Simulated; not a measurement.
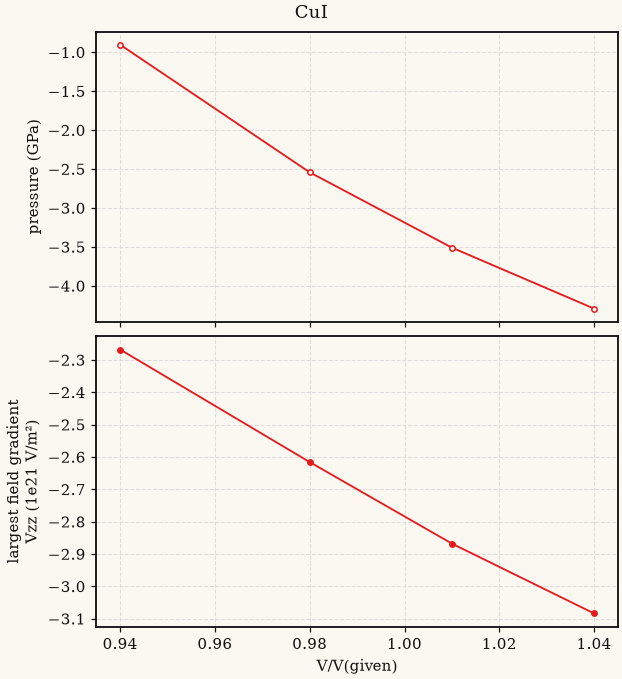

The picture above shows the pressure and largest field gradient Vzz against V/V(given) for CuI, space group P6_3mc (No. 186).

Cell as given: a = 4.310 Å, b = 4.310 Å, c = 7.090 Å, α = 90.00°, β = 90.00°, γ = 120.00°; 4 atoms.

Computed with an electronic-structure code: periodic Kohn-Sham DFT of a crystal at fixed atoms, scaled to the stated factor times the given cell; pressure positive in compression. Level: PBEsol.

- method: frozen-core PAW
- relativity: scalar
- k mesh: 11×11×6
- occupations: Fermi–Dirac
- smearing width: 0.03 eV
- wave cutoff: 420 eV
- PAW set: soft_2

V(given) is 28.52 Å³/atom.

Give the values behind the plot as a table.

```csv
V/V(given),pressure (GPa),largest field gradient Vzz (1e21 V/m²)
0.94,-0.904,-2.268
0.98,-2.543,-2.616
1.01,-3.510,-2.868
1.04,-4.293,-3.084
```

Limits of the calculation: PAW files made with PBE; field gradient without spin-orbit coupling on heavy atoms; no spin-orbit coupling on heavy atoms; the volumes run don't bracket the minimum of the energy, so any equilibrium value is extrapolated; the atomic fractions, and in a volume scan the shape, are frozen while scaling, which makes layered, chain and framework solids too stiff.

Timing: 4 timed runs behind this (inputs of 4 atoms) needed 28 to 30 s of wall time each, on one thread of Arm Neoverse V2. Launch command: `dft run input.yaml --threads 1 --pin off --max-ram 6144MiB --backend cpu --events-out ev --progress --plain --runs-dir out`. The hosts were shared, and the program was a development build.
